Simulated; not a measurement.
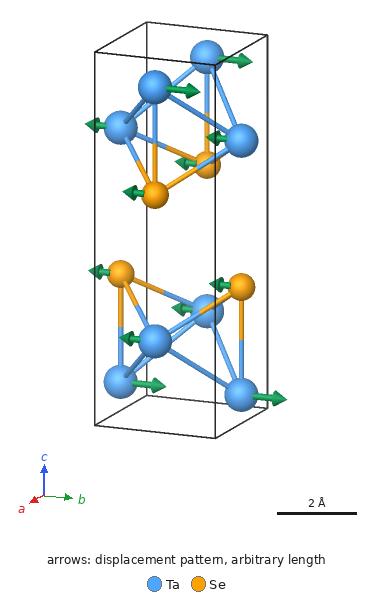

Phonons of a crystal of Ta2Se, space group P4/nmm (No. 129), at the zone centre. The optical levels lie at 50 (×2), 92 (×2), 101, 162 (×2), 170, 173 (×2), 187, 187 (×3), 216 cm⁻¹. One mode is drawn. The green arrows are the displacements of the atoms (eigenvector over the root of the mass), of arbitrary overall length and sign. A ball-and-stick model of the cell of the calculation, seen slightly off an axis.

The calculation used an electronic-structure code, DFT LDA, scalar-relativistic, plane waves, PAW. Settings: plane-wave cutoff 420 eV; k-point mesh 10 × 10 × 4; occupations fermi dirac; smearing width 0.15 eV; no spin polarisation.

The frequencies depend somewhat on the k-mesh and the smearing.

Which of these frequencies is the drawn mode's?

The level at 92 cm⁻¹. This is the E_u mode (doubly degenerate; one member of the set is drawn), optical level 2 of 9, counted from below (close levels taken together), infrared-active by symmetry. All motion is along b; the kinetic energy is shared as Ta 88 %, Se 12 %. In this calculation the crystal has no gap, so free carriers would screen its infrared response.

Limits of the set-up: without a dispersion correction the spacing of layers or molecules that only dispersion holds together is unreliable.

The LDA phonon run behind this needed 3.8 min of wall time on 2 threads of virtual AMD Turin (Zen 5), with a peak memory of 2 GiB. Command: `dft run input.yaml --threads 2 --pin off --max-ram 6144MiB --backend cpu --events-out ev --progress --plain --runs-dir out`. The host was shared with other jobs. The program was a development build.
